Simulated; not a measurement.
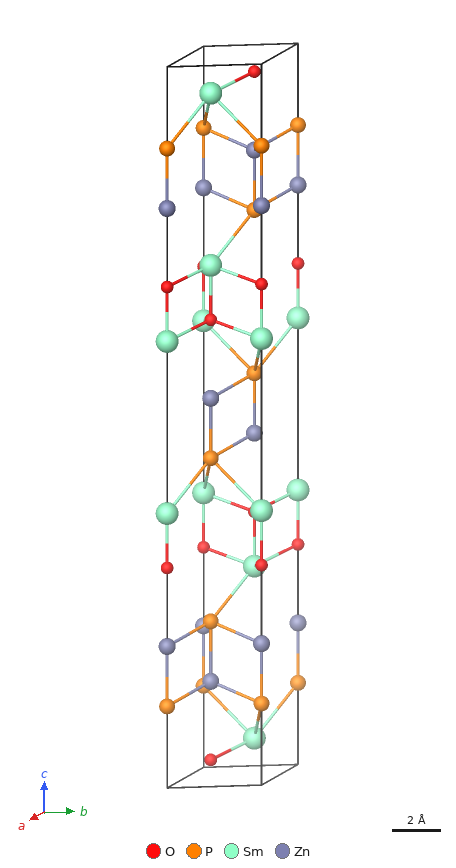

We look at a ball-and-stick model of the crystal slightly off an axis. Atoms at the boundary of the conventional unit cell (the box) are drawn once for each face, edge or corner they touch.

The composition is SmZnPO.

**To which atoms is each O bonded?**

Each O has four Sm in a distorted tetrahedral arrangement at about 2.3 Å.

**Describe the bonded network.**

The bonds build a three-dimensional framework.

The model was built from a structure listed in the Materials Project. Earlier steps of the study may have refined or changed the cell and positions. The program was used for an electronic-structure calculation on it.

A run of the PBE+U single point behind this (8 atoms in its input) took 12 s on 8 threads of Intel Xeon Platinum 8375C (Ice Lake). The host was shared with other jobs. The program was a development build.
